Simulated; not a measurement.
System: Rh.

Method: structures of one element relaxed from several starts, energies per atom over the lowest found; plane waves with PAW datasets, scalar-relativistic, 0 K, zero pressure, differences under 4 meV/atom not resolved, mostly without spin and no moment found where it was tried; k meshes differ from cell to cell, which blurs steps of a few meV. Level: r2SCAN.

wave cutoff 500 eV.

The lowest cell of each common structure type is shown, the nine lowest types at most, among those that were run; symmetric cells are held by their symmetry and may be saddle points.

What does the calculation give for the energies of relaxed structures above the lowest found? The cases: bcc; A15; omega; simple hexagonal; beta-tin; fcc; 9R (Sm type); hcp; dhcp.

The lowest is fcc; among the types shown, next comes dhcp, from 22.8 meV/atom up. In rising order: fcc (0.0); dhcp (22.8); 9R (Sm type) (32.8); hcp (46.7); omega (238.7); A15 (318.4); bcc (369.8); simple hexagonal (501.3); beta-tin (543.4), in meV/atom.

```tsv
structure	energy above the lowest (meV/atom)	volume per atom (Å³)
bcc	369.8	14.10
A15	318.4	14.19
omega	238.7	14.09
simple hexagonal	501.3	14.94
beta-tin	543.4	15.23
fcc	0.0	13.72
9R (Sm type)	32.8	13.75
hcp	46.7	13.76
dhcp	22.8	13.74
```

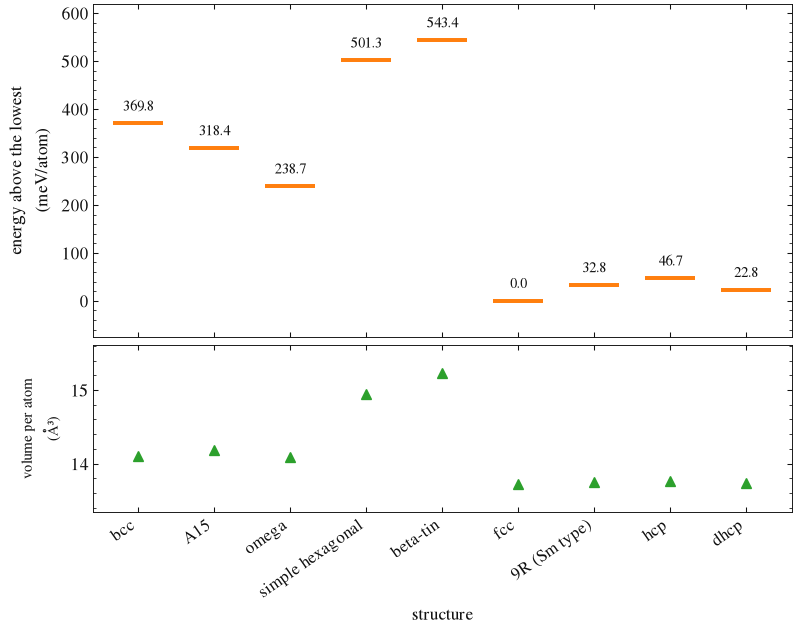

Note: the lowest cell of this level need not be the phase observed; 2 cells of other types, from 303 meV/atom up, lie in this range and aren't shown.

Timing: 13 timed runs behind this (r2SCAN cell relaxation) took 17 s to 17 min of wall time each (median 2.8 min), on 1 to 4 threads (processor not recorded). The program was a development build.
